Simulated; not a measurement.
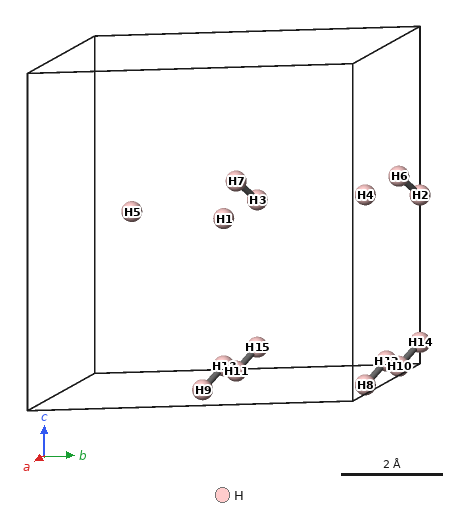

Starting structure of a defect cell of composition H (started half-way along a vacancy jump, in the symmetry of that start). Style: ball-and-stick. Shown: the cell of the calculation (origin shifted), slightly off an axis.

These are results of an electronic-structure code, DFT PBE, scalar-relativistic, plane waves, PAW, not measurements.

Input file:
```yaml
crystal:
  lattice:
    - [-3.546018561, 5.7024651004, 0.0]
    - [-3.546018561, -5.7024651004, 0.0]
    - [0.0, 0.0, 6.7754939042]
  atoms:
    - { symbol: H, position: [0.2230252503, 0.7769747496, 0.9682905643] }
    - { symbol: H, position: [0.7230252503, 0.2769747496, 0.9682905643] }
    - { symbol: H, position: [0.7230252503, 0.7769747496, 0.9682905643] }
    - { symbol: H, position: [0.2769747496, 0.2230252503, 0.0317094357] }
    - { symbol: H, position: [0.25, 0.5, 0.0] }
    - { symbol: H, position: [0.7769747496, 0.2230252503, 0.0317094357] }
    - { symbol: H, position: [0.7769747496, 0.7230252503, 0.0317094357] }
    - { symbol: H, position: [0.2769747496, 0.2230252503, 0.4682905643] }
    - { symbol: H, position: [0.2769747496, 0.7230252503, 0.4682905643] }
    - { symbol: H, position: [0.7769747496, 0.2230252503, 0.4682905643] }
    - { symbol: H, position: [0.7769747496, 0.7230252503, 0.4682905643] }
    - { symbol: H, position: [0.2230252503, 0.2769747496, 0.5317094357] }
    - { symbol: H, position: [0.2230252503, 0.7769747496, 0.5317094357] }
    - { symbol: H, position: [0.7230252503, 0.2769747496, 0.5317094357] }
    - { symbol: H, position: [0.7230252503, 0.7769747496, 0.5317094357] }
basis:
  ecutwfc: 420
kpoints:
  mp_grid: { grid: [4, 4, 4] }
hamiltonian:
  xc: pbe
scf:
  occupations: { method: gaussian, width: 0.05 }
output:
  forces: true
  stress: true
  eigenvalues: true
relax:
  adjacent_minimum: "off"
  f_tol: 0.02
  max_steps: 60
  escape_saddle: false
```

Launched with:
```bash
dft run input.yaml --threads 4 --pin off --max-ram 9216MiB --backend cpu --events-out ev --progress --plain --runs-dir out
```

Predict the outcome.

Answer. After 17 accepted moves (22 points after the start) the energy has fallen by 3.823 eV per cell of the calculation. Largest force component: 1.3 eV/Å at the start, 0.017 eV/Å at the end. The line search rejected the trial steps at points 10, 16, 18, 21 of the run, counted from 0. 1 step only repeated the SCF at the same geometry. The forces were under the threshold at step 7 (counted from 0), but the run went on from there. The largest moves, 1.10 Å, are those of H1 and H4. H1 goes along [1 −3 1]. The cell doesn't change. Near-neighbour distances that change, for instance: H1–H5 1.959 → 0.934 Å. The run took 28 s on 4 threads of AMD EPYC 9R45 96-Core Processor (Zen 5) (shared host), peak memory 0.68 GiB.

History of the run:

```
step  E − E(0), meV/atom  largest force component, eV/Å                         note
   0                0.00                         1.2866                             
   1              -43.33                         1.6715                             
   2              -97.14                         1.9505                             
   3             -156.58                         2.0540                             
   4             -214.34                         1.7755                             
   5             -252.20                         0.5720                             
   6             -254.21                         0.1994                             
   7             -254.46                         0.0140                             
   8             -254.46                         0.0136  same geometry, SCF repeated
   9             -254.50                         0.0161                             
  10             -254.50                         0.1302                     rejected
  11             -254.57                         0.0793                             
  12             -254.63                         0.0559                             
  13             -254.69                         0.0706                             
  14             -254.72                         0.1117                             
  15             -254.76                         0.0661                             
  16             -253.34                         0.5619                     rejected
  17             -254.81                         0.0044                             
  18             -250.04                         1.3203                     rejected
  19             -254.83                         0.0586                             
  20             -254.86                         0.0433                             
  21             -254.15                         0.5860                     rejected
  22             -254.89                         0.0167
```

The end point in the same view:

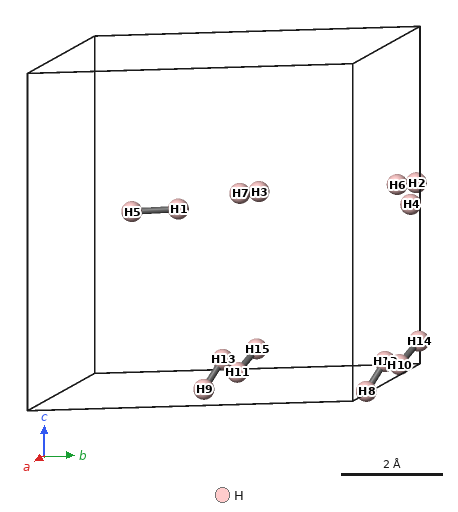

Limits of the set-up: the periodic images lie only 6.7 Å apart, so the values are limited by the cell's size.
